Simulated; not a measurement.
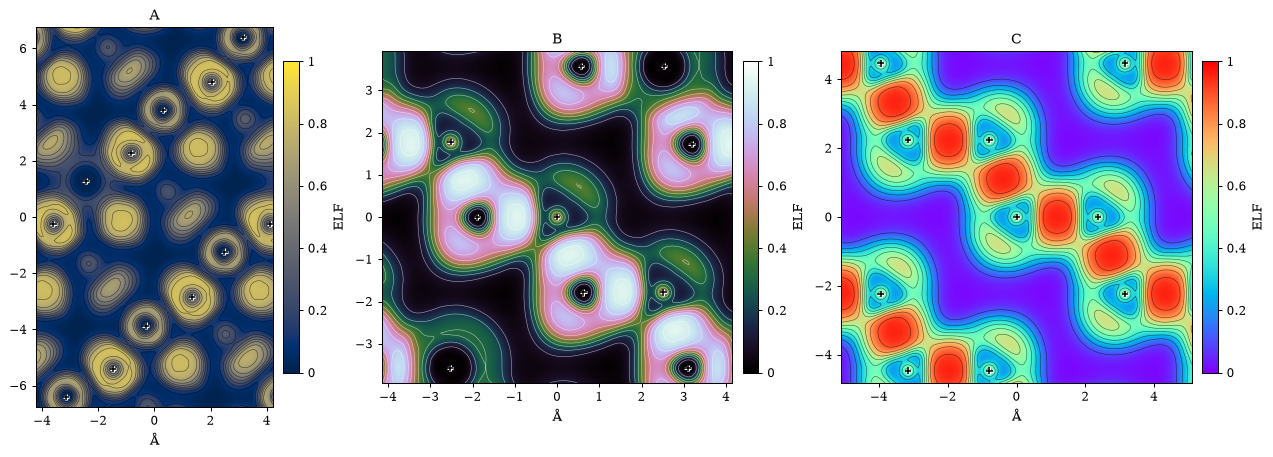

The ELF of 3 systems, each on a plane through atoms (crosses mark nuclei in the plane).

All numbers below come from DFT PBE, scalar-relativistic, plane waves, PAW.

System 1: Si, the (100) plane of the calculation cell. Space group Fd-3m; a structure from a database of computed crystals, not necessarily the ambient phase.

```cif
data_structure
_symmetry_space_group_name_H-M 'P 1'
_symmetry_Int_Tables_number 1
_cell_length_a 9.4745
_cell_length_b 9.4745
_cell_length_c 9.4745
_cell_angle_alpha 109.471
_cell_angle_beta 109.471
_cell_angle_gamma 109.471
_cell_volume 654.70
loop_
_atom_site_label
_atom_site_type_symbol
_atom_site_fract_x
_atom_site_fract_y
_atom_site_fract_z
_atom_site_occupancy
Si1 Si 0.25000 0.00000 0.50000 1
Si2 Si 0.50000 0.00000 0.25000 1
Si3 Si 0.75000 0.00000 0.00000 1
Si4 Si 0.00000 0.25000 0.50000 1
Si5 Si 0.25000 0.25000 0.25000 1
Si6 Si 0.00000 0.00000 0.75000 1
Si7 Si 0.75000 0.50000 0.50000 1
Si8 Si 0.50000 0.25000 0.00000 1
Si9 Si 0.75000 0.25000 0.75000 1
Si10 Si 0.00000 0.50000 0.25000 1
Si11 Si 0.50000 0.75000 0.50000 1
Si12 Si 0.25000 0.50000 0.00000 1
Si13 Si 0.75000 0.75000 0.25000 1
Si14 Si 0.50000 0.50000 0.75000 1
Si15 Si 0.00000 0.75000 0.00000 1
Si16 Si 0.25000 0.75000 0.75000 1
Si17 Si 0.25000 0.75000 0.00000 1
Si18 Si 0.50000 0.75000 0.75000 1
Si19 Si 0.75000 0.75000 0.50000 1
Si20 Si 0.00000 0.00000 0.00000 1
Si21 Si 0.25000 0.00000 0.75000 1
Si22 Si 0.00000 0.75000 0.25000 1
Si23 Si 0.75000 0.25000 0.00000 1
Si24 Si 0.50000 0.00000 0.50000 1
Si25 Si 0.75000 0.00000 0.25000 1
Si26 Si 0.00000 0.25000 0.75000 1
Si27 Si 0.50000 0.50000 0.00000 1
Si28 Si 0.25000 0.25000 0.50000 1
Si29 Si 0.75000 0.50000 0.75000 1
Si30 Si 0.50000 0.25000 0.25000 1
Si31 Si 0.00000 0.50000 0.50000 1
Si32 Si 0.25000 0.50000 0.25000 1
```

System 2: Ti$_{9}$GeO$_{20}$ (cell with a defect), the (101) plane of the calculation cell. Computed without spin polarisation.

```xyz
30
Lattice="-1.8996 -5.6988 4.8489 -5.6988 1.8996 -4.8489 5.6988 -1.8996 -4.8489" Properties=species:S:1:pos:R:3 pbc="T T T"
Ge   -1.8996   -1.8996   -4.8489
Ti   -1.9050   -5.6489   -4.8640
Ti    1.8497   -1.9050   -4.8337
Ti   -3.7938   -3.8491   -0.0151
Ti    0.0499   -3.7938    0.0151
Ti    1.8965   -3.8026   -2.4462
Ti   -1.9030    0.0031   -2.4027
Ti    0.0031   -1.8962   -7.2951
Ti    0.0000   -5.6988    2.4244
Ti   -1.8962   -3.8023   -2.4027
O     1.9176   -3.7942   -0.3809
O     3.7886   -1.9212   -5.2932
O    -0.0180   -1.9046   -5.2298
O    -5.6988   -3.7992   -0.4296
O    -1.8890   -3.7776   -0.4444
O    -1.8996   -1.8996   -2.9337
O    -1.8968   -5.6608   -2.8640
O     1.9014   -1.9034   -2.8363
O     1.8968   -5.7368   -2.8640
O    -5.7006   -1.8958   -2.8362
O     1.9212   -3.8098   -4.4045
O    -1.8946   -0.0180   -4.4679
O    -0.0216   -1.8890    0.4444
O     0.0000   -5.6988    0.4296
O    -1.9046   -3.7812   -4.4679
O    -1.8996   -1.8996   -6.7641
O    -0.0038   -0.0018   -2.0127
O    -3.8372    0.0028   -1.9848
O    -3.7954   -3.7974   -2.0127
O     0.0380   -3.8020   -1.9848
```

System 3: Si$_{15}$GeC$_{16}$ (cell with a defect), the (001) plane of the calculation cell. 

> Match each panel to its system.

Panel A is system 2, Ti$_{9}$GeO$_{20}$: the plane holds Ge, Ti and O. Ti–O (1.91 Å): the ELF peaks at about 0.80 in the valence shell of O, 0.6 Å from its nucleus, and is about 0.25 at the midpoint: no shared electron pair shows on this line. Panel B is system 3, Si$_{15}$GeC$_{16}$: the plane holds Ge, Si and C. Si–C (1.89 Å): the ELF peaks at about 0.95 between the atoms; localised, covalent bonding. Panel C is system 1, Si: the plane holds Si. Si–Si (2.37 Å): the ELF peaks at about 0.95 between the atoms: a shared electron pair.

Wall times: PBE single point (32 atoms), 2.8 s; PBE relaxation (2 runs, 30 to 32 atoms), 8.7 to 27 s each. They ran on 8 threads of Arm Neoverse V1 or Arm Neoverse V2. Launch command: `dft run input.yaml --threads 8 --pin off --max-ram 16384MiB --backend cpu --events-out ev --progress --plain --runs-dir out`. Each time covers all that its run computed. The hosts were shared with other jobs. The program was a development build.
